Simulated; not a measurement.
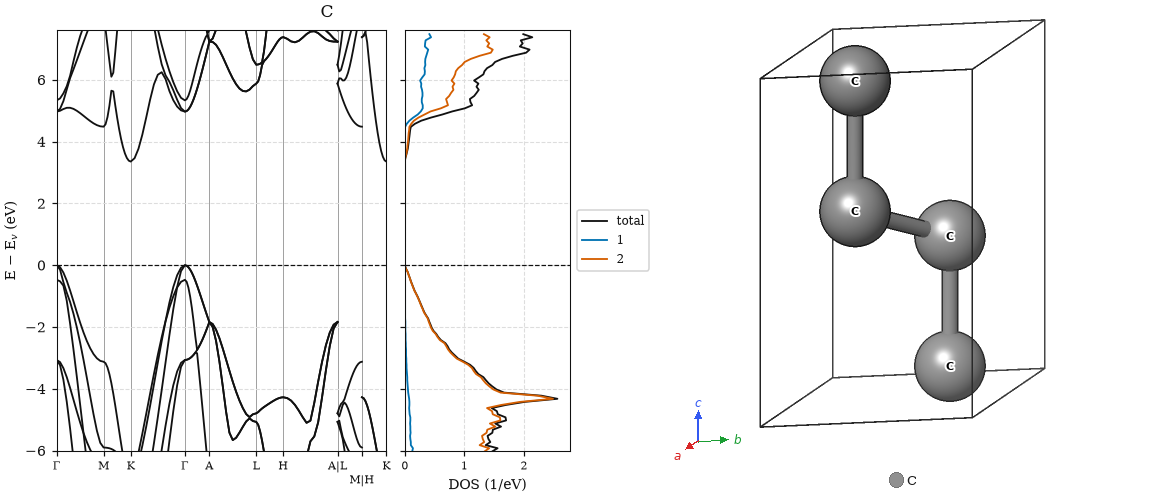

Band structure and density of states, beside the structure. Energies are counted from the top of the valence band. The partial curves are projected on Löwdin-orthogonalised atomic shells.

The material is C, space group P6_3/mmc (No. 194), 4 atoms in the cell.

Level of theory: DFT PBE, scalar-relativistic, plane waves, PAW, no spin polarisation, 12×12×6 k mesh, 420 eV cutoff.

**Assign each number in the legend. The candidates: C 2p, C 2s.**

1 is C 2s; 2 is C 2p.

**What does the band structure say about the gap?**

The material is gapped. The gap along this path is 3.35 eV and indirect, from the valence-band top at Γ to the conduction-band bottom at K; the smallest direct gap is 4.97 eV, at Γ.

Cost: a run of the PBE single point behind this (4 atoms in its input) needed 30 s (wall time) on one thread of AMD EPYC 9R14 (Zen 4). The host was shared, so the time is rough. The program was a development build.
